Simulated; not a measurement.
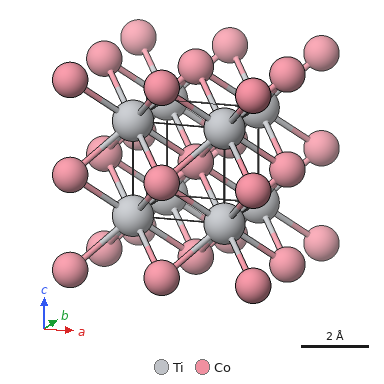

The figure gives a ball-and-stick picture of the atoms, viewed slightly off an axis. Lines trace the edges of the simulation cell. Atoms of adjacent cells appear where they bond to atoms in the box.

```xyz
2
Lattice="2.9385 0.0000 0.0000 0.0000 2.9385 0.0000 0.0000 0.0000 2.9385" Properties=species:S:1:pos:R:3 pbc="T T T"
Ti    0.0000    0.0000    0.0000
Co    1.4693    1.4693    1.4693
```

The calculation used DFT PBEsol, scalar-relativistic, plane waves, PAW, with plane-wave cutoff 420 eV, a 14×14×14 k-point grid, Gaussian smearing of 0.1 eV, collinear spins. The state is ferromagnetic.

> How charged are the atoms, by the Bader scheme?

Ti +1.16 e; Co -1.16 e.

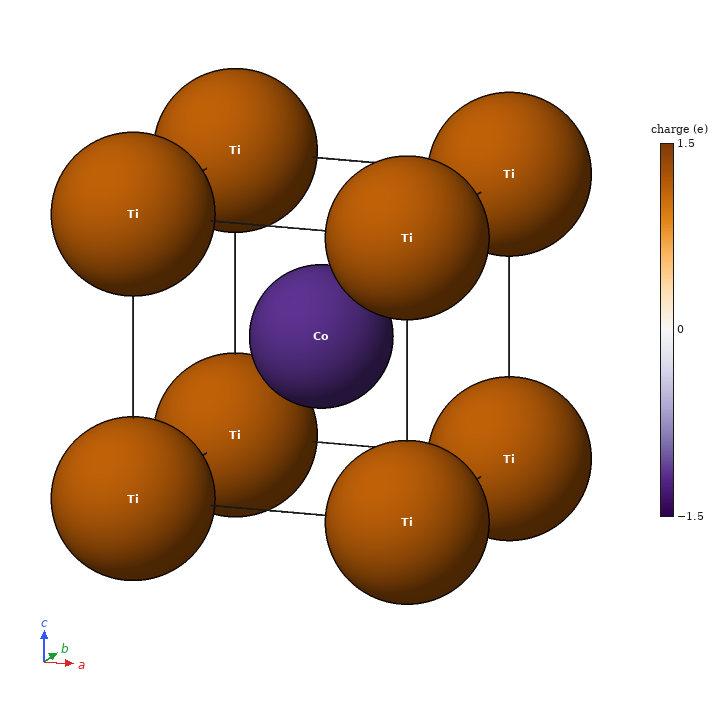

The atoms coloured by those charges.

Starting structure: a structure listed in the Materials Project. Earlier steps of the study may have refined or changed the cell and positions. The program was used for an electronic-structure calculation on it.

A run of the calculation behind this (2 atoms in its input, 2 SCF iterations) took 30 s (wall time) on one thread of Arm Neoverse V1, with a peak memory of 0.41 GiB. The host was shared, and the program was a development build.
